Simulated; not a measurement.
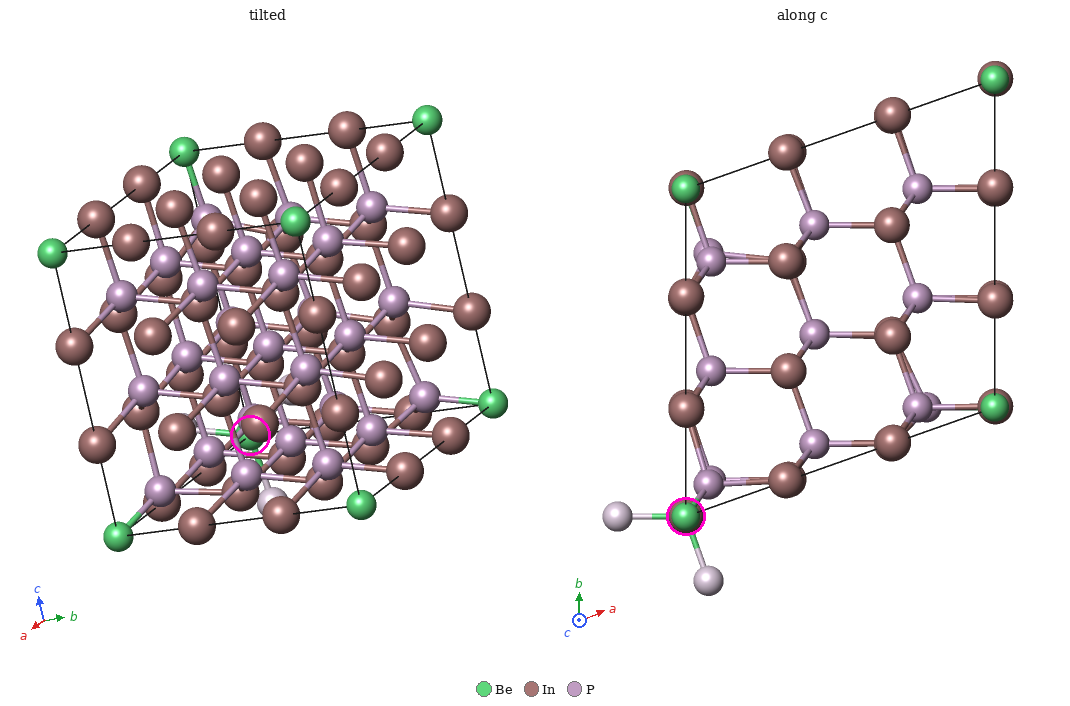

This ball-and-stick model is shown slightly off an axis and along the c axis. The box is the simulation cell; atoms on or close to its faces, edges and corners are drawn wherever they repeat. The neighbours of the ringed atom that lie outside the box are added in fainter colours.

The composition is BeIn26P27.

What is the coordination of In?

Answer. Each In has four P in a tetrahedral arrangement.

What kind of network do the bonds form?

Answer. The bonds build a three-dimensional framework.

The structure was taken from a structure as deposited in the Crystallography Open Database, repeated into a supercell with a point defect put in. The atoms were relaxed in a fixed cell with DFT, PBE, plane-wave PAW, scalar-relativistic, frozen cores.

Cost: the run behind this (54 atoms in its input) took 91 s of wall time on 4 threads of AMD EPYC 9R45 (Zen 5), with a peak memory of 6.3 GiB. The host was shared, so the time is rough. The program was a development build.
